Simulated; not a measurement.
ZrS$_{2}$ (slab)

Input file:

```
crystal:
  lattice:
    - [3.6488395577, 0.0, 0.0]
    - [-1.8244197788, 3.1599877513, 0.0]
    - [0.0, 0.0, 23.3343036499]
  atoms:
    - { symbol: S, position: [0.6666666667, 0.3333333333, 0.1928491232] }
    - { symbol: Zr, position: [0.0, 0.0, 0.2553569201] }
    - { symbol: S, position: [0.3333333333, 0.6666666667, 0.317864717] }
    - { symbol: S, position: [1.0, 0.0, 0.478143766] }
    - { symbol: Zr, position: [1.6666666667, 0.3333333333, 0.5406515629] }
    - { symbol: S, position: [1.3333333333, -0.3333333333, 0.6031593598] }
basis:
  ecutwfc: 420
kpoints:
  mp_grid: { grid: [9, 9, 1] }
hamiltonian:
  xc: pbe
  pseudopotentials: { kind: paw, paw: { folder: soft_1 } }
  dispersion: d3bj
scf:
  occupations: { method: gaussian, width: 0.05 }
output:
  forces: true
  eigenvalues: true
  write_density: true
  write_potential: true
  elf: true
  volumetric_format: npy
efield:
  axis: 3
  dipole_correction: true
  ramp_width: 0.04
```

Command:

```sh
dft run input.yaml --threads 1 --pin off --max-ram 3072MiB --backend cpu --events-out ev --progress --plain --runs-dir out
```

A point of a scan over the structure, not its minimum; PAW files of the earlier set (soft_1).

The calculation used DFT PBE+D3(BJ), scalar-relativistic, plane waves, PAW.

Core electrons are frozen (PAW), and the valence fields are smoothed inside the atomic spheres.

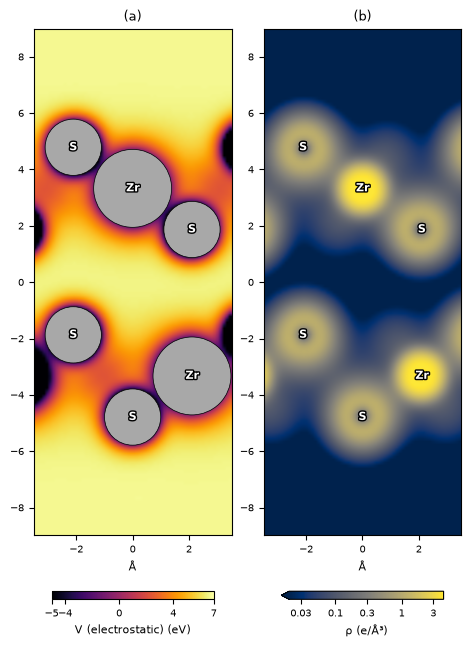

Figure 1. (a) electrostatic potential (local pseudopotential plus Hartree) felt by an electron; (b) valence electron density on the (110) plane of the calculation cell, a cut from vacuum to vacuum. Grey discs cover the atomic cores in the potential map.

Read the bonding off the picture.

Answer.
- The section cuts through S and Zr sites.
- Zr–S (2.56 Å): ρ at the midpoint is about 0.44 e/Å³.
- The density dies away to nearly zero in the vacuum.
- Outside the cores the potential energy rises away from the atoms and is highest in the vacuum; its zero is arbitrary.

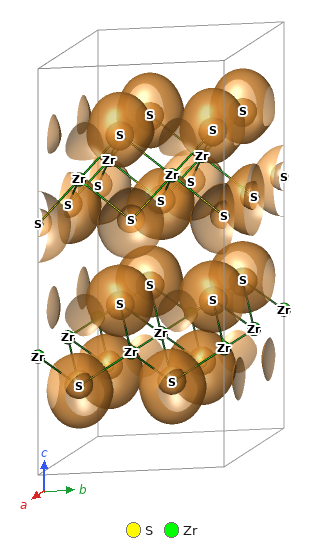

Figure 2. Isosurface of the electron localisation function at 0.65 (orange), seen slightly off an axis. Core shells and regions of very low density are left out. Sticks mark near contacts.

Describe the localisation domains.

Answer. The surface consists of four regions wrapped around S (the valence shell of each), counted in one cell of 6 atoms. Counts are for one cell; the picture repeats the cell along the surface. Along the contacts the grid gives the following. Zr–S (2.56 Å): the ELF peaks at about 0.85 in the valence shell of S, 0.8 Å from its nucleus, and is about 0.40 at the midpoint.

Does the calculation give a band gap?

Answer. It is gapped, with a Kohn–Sham gap of 1.1 eV on the k-point mesh (the band edges may lie off the mesh, which would make the gap smaller).

Time and hardware: the PBE+D3(BJ) single point behind this (6 atoms in its input) took 4.8 s on one thread of AMD EPYC 9R45 (Zen 5), with a peak memory of 0.49 GiB. The host was shared with other jobs. The program was a development build.
